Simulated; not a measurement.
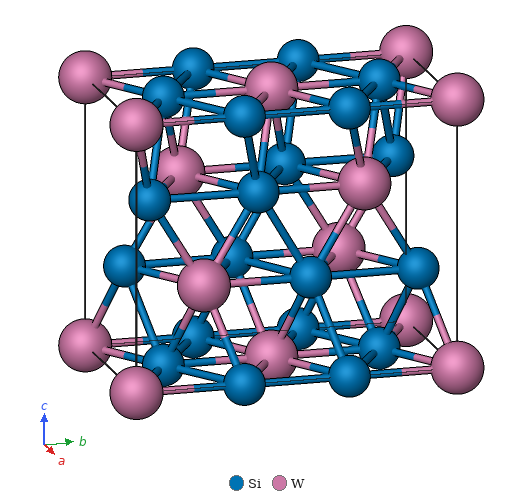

Drawn in the ball-and-stick manner and seen slightly off an axis. The conventional unit cell is drawn as a box.

Write a short crystallographic description.

The solid is Si₂W. Space group: C222 (No. 21). Lattice: base-centred orthorhombic. With Z = 6, the cell contains 12 Si, 6 W. The coordination, counted out to bonding distance, is Si 10 and W 10. Some metal-metal contacts may not be counted.

Origin of the cell: a structure listed in the Materials Project. The cell was then strained or its atoms displaced on purpose. It went into a calculation with the program.

At this level of theory the run's own cell isn't at rest (compressed, at 14 GPa), so its distances can differ from those at equilibrium, the more so the softer the solid.

The r2SCAN single point behind this (9 atoms in its input) took 2.7 min of wall time on 2 threads of Arm Neoverse N1, with a peak memory of 1.1 GiB. The host was shared, and the program was a development build.
